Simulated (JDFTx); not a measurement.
# Energy of TlI along an even scaling of the cell

System: TlI (2 atoms in the cell).
Method: Kohn-Sham DFT of a periodic cell, PBE, PseudoDojo-SR-PBE-0.5-standard + PseudoDojo-SR-PBE-0.4.1-standard, no spin polarisation (JDFTx 1.7.0 (patched build)).

The 7 runs differ only in the geometry, by an even scaling of the cell at fixed fractional positions. The structure derives from an entry of the Crystallography Open Database.

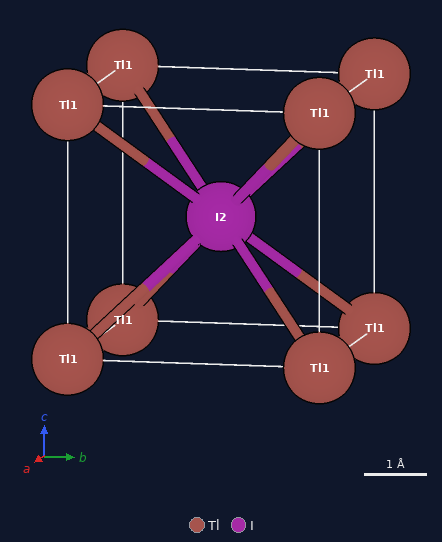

Figure 1. The structure of run 4 (ball-and-stick view of the cell of the calculation, seen slightly off an axis; atoms are numbered from 1 in the order of the input).

## Input of run 4
```
lattice \
    7.9330702712     0.0000000000     0.0000000000 \
    0.0000000000     7.9330702712     0.0000000000 \
    0.0000000000     0.0000000000     7.9330702712
coords-type Lattice
ion Tl     0.0000000000     0.0000000000     0.0000000000 1
ion I      0.5000000000     0.5000000000     0.5000000000 1

ion-species pseudo/Tl.upf
ion-species pseudo/I.upf
elec-cutoff 35 280
elec-ex-corr gga-PBE
kpoint-folding 6 6 6
elec-smearing Fermi 0.0018374661
elec-n-bands 16
electronic-SCF nIterations 100 energyDiffThreshold 1e-09
electronic-minimize nIterations 30 energyDiffThreshold 1e-7
forces-output-coords Cartesian

dump-name run.$VAR
dump End Ecomponents EigStats BandEigs Kpoints Forces Stress ElecDensity Dtot KEdensity
```

Command:
```bash
jdftx -c 1 -i TlI.in -o TlI.out
```

Run 5 differs from it as follows:
```diff
-    7.9330702712     0.0000000000     0.0000000000 \
-    0.0000000000     7.9330702712     0.0000000000 \
-    0.0000000000     0.0000000000     7.9330702712
+    7.9856086914     0.0000000000     0.0000000000 \
+    0.0000000000     7.9856086914     0.0000000000 \
+    0.0000000000     0.0000000000     7.9856086914
```

## Results, with one run withheld

```csv
run,volume per atom (Å³),"free energy per atom, from the lowest run given (meV)",pressure (GPa),gap on the mesh (eV)
1,34.772,34.49,2.77,1.38
2,35.511,23.10,2.17,1.47
3,36.251,14.32,1.63,1.55
4,36.991,7.85,1.16,1.62
5,37.731,?,?,?
6,38.471,0.91,0.36,1.75
7,39.211,0.00,0.03,1.81
```

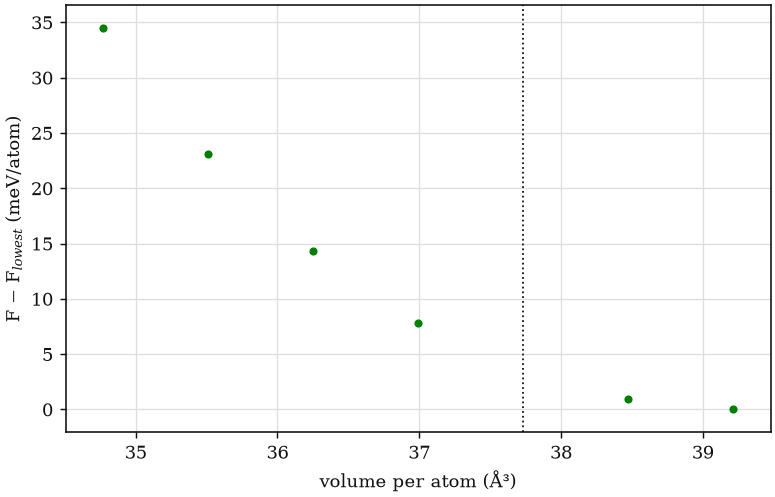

Figure 2. Free energy per atom of the runs given; the dotted line marks run 5.

What should run 5 give?

A cubic polynomial in V^(−2/3) (the Birch–Murnaghan form), fitted to the 6 runs given, misses them by under 0.01 meV per atom. With x = V^(−2/3) − 0.09036 Å⁻², it reads F = 9.1857 + 4859 x + 6.5749e+05 x² + 4.0606e+06 x³ (meV per atom). At run 5 it gives 3.46 meV per atom, and the run itself gives 3.46. The slope of the fit gives a pressure −dF/dV of 0.74 GPa there, and the run prints 0.74 GPa. The fit has no minimum inside this range. The gap on the mesh goes, without turning, from 1.38 eV in run 1 to 1.81 eV in run 7; run 5 has 1.69 eV. These are gaps of this functional on this mesh, which can miss the band edges; they aren't the measured gap.

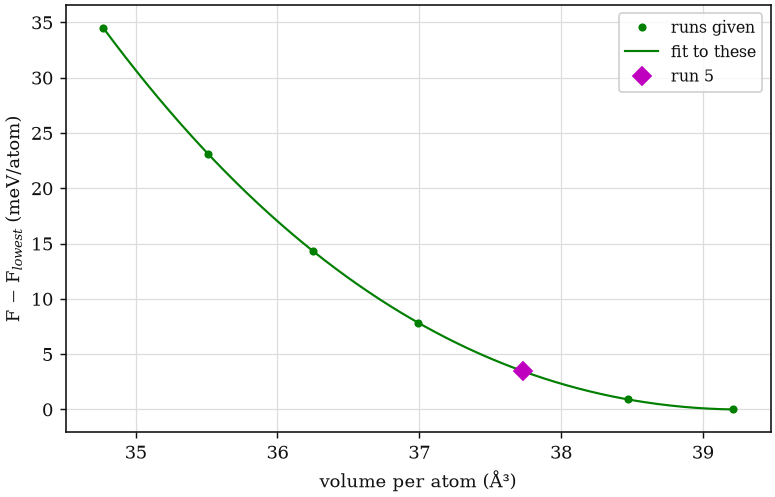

Figure 3. The fit and the withheld run.

## Some lines of the output (run 5)
```
[...]
unit cell volume = 509.242
     Etot =      -62.4093604588463009
        F =      -62.4093604589980657
	HOMO-LUMO gap: +0.061954
	Optical gap  : +0.074192 at state 3 ( [ +0.000000 +0.000000 +0.500000 ] spin 0 )
```

Notes: Spin–orbit coupling is left out, which matters for Tl.

Timing: 7 timed runs behind this (PBE equation of state; inputs of 2 atoms) needed 51 to 62 s of wall time each (median 53 s), on one thread of Intel Xeon 6975P-C (Granite Rapids). The hosts were shared, so the times are rough.
